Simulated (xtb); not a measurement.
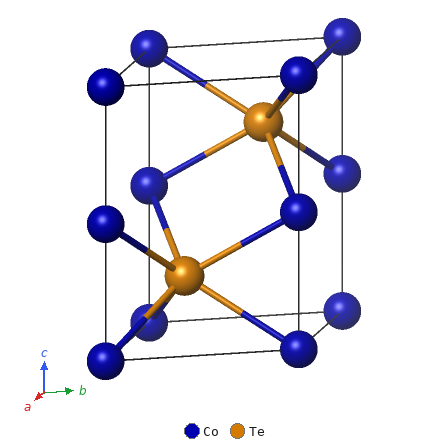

System: CoTe, space group P6_3/mmc (No. 194). The picture shows the conventional cell.

Starting cell:
```yaml
crystal:
  lattice:
    - [7.77200, 0.00000, 0.00000]
    - [-3.88600, 6.73075, 0.00000]
    - [0.00000, 0.00000, 5.36000]
  atoms:
    - { symbol: Co, position: [0.00000, 0.00000, 0.50000] }
    - { symbol: Co, position: [0.00000, 0.00000, 0.00000] }
    - { symbol: Co, position: [0.00000, 0.50000, 0.50000] }
    - { symbol: Co, position: [0.00000, 0.50000, 0.00000] }
    - { symbol: Co, position: [0.50000, 0.00000, 0.50000] }
    - { symbol: Co, position: [0.50000, 0.00000, 0.00000] }
    - { symbol: Co, position: [0.50000, 0.50000, 0.50000] }
    - { symbol: Co, position: [0.50000, 0.50000, 0.00000] }
    - { symbol: Te, position: [0.33333, 0.16667, 0.75000] }
    - { symbol: Te, position: [0.16667, 0.33333, 0.25000] }
    - { symbol: Te, position: [0.33333, 0.66667, 0.75000] }
    - { symbol: Te, position: [0.16667, 0.83333, 0.25000] }
    - { symbol: Te, position: [0.83333, 0.16667, 0.75000] }
    - { symbol: Te, position: [0.66667, 0.33333, 0.25000] }
    - { symbol: Te, position: [0.83333, 0.66667, 0.75000] }
    - { symbol: Te, position: [0.66667, 0.83333, 0.25000] }
```

Computed with xtb 6.7.1: interatomic potential or force field; energies at scaled volumes of the given cell, shape and fractions fixed, counted from the fit's minimum, third-order Birch-Murnaghan fit.

```
   setting   value
    method  GFN-FF
potentials  GFN FF
```

Describe the result: the energy against volume. The volume takes the values 16.47, 16.82, 17.17, 17.52, 17.87, 18.23, 18.58 Å³/atom.

A third-order Birch–Murnaghan fit gives V0 = 18.32 Å³/atom, B0 = 69.9 GPa and B′ = 6.3. The energy is 52.63 meV/atom at volume 16.47 Å³/atom and 0.81 meV/atom at 18.58 Å³/atom; the lowest computed point is at volume 18.23 Å³/atom (−0.01 meV/atom), in a single well.

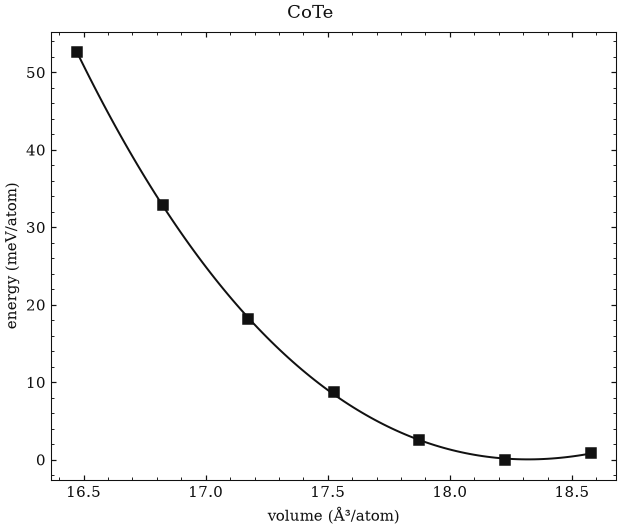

Keep in mind: periodic GFN-FF energy per atom depends on the supercell; shape and atomic fractions are frozen while scaling, which makes layered, chain and framework solids too stiff.

Time and hardware: the xtb run behind this took 0.26 s of wall time on one thread of Arm Neoverse V1. The command was `xtb coord --gfnff --grad`. The host was shared, so the time is rough.
